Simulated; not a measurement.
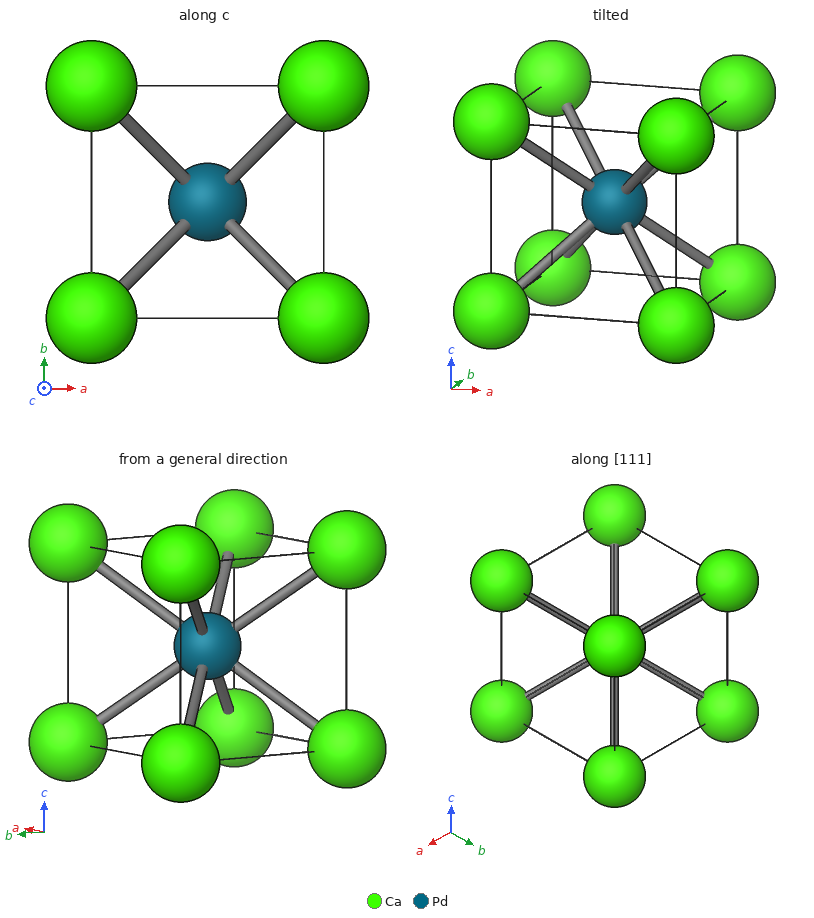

Drawn in the ball-and-stick manner and seen along the c axis, slightly off an axis, from a general direction and along [111]. The wireframe shows the conventional unit cell.

Cell dimensions are a = 3.42 Å, b = 3.42 Å, c = 3.42 Å, α = 90.00°, β = 90.00°, γ = 90.00°.

Q: Find the formula by counting the atoms in the cell.

A: CaPd. The cell holds 1 Ca, 1 Pd, counting shared atoms by their share.

Q: Space group?

A: Pm-3m (No. 221), with Ca on 1a and Pd on 1b.

Q: Identify the structure type.

A: Caesium chloride (CsCl, B2) type.

Q: What is the coordination of Pd?

A: Eight Ca in a cubic arrangement at about 3.0 Å.

Q: How do the bonded atoms link up through the crystal?

A: The bonds build a three-dimensional framework.

Starting structure: a structure listed in the Materials Project. The cell was then strained or its atoms displaced on purpose. It went into a calculation with the program.

Timing: the PBEsol single point behind this (2 atoms in its input) took 6.8 s on one thread (processor not recorded). Command: `dft run input.yaml --threads 1 --pin off --max-ram 1331MiB --backend cpu --events-out ev --progress --plain --runs-dir out`. The program was a development build.
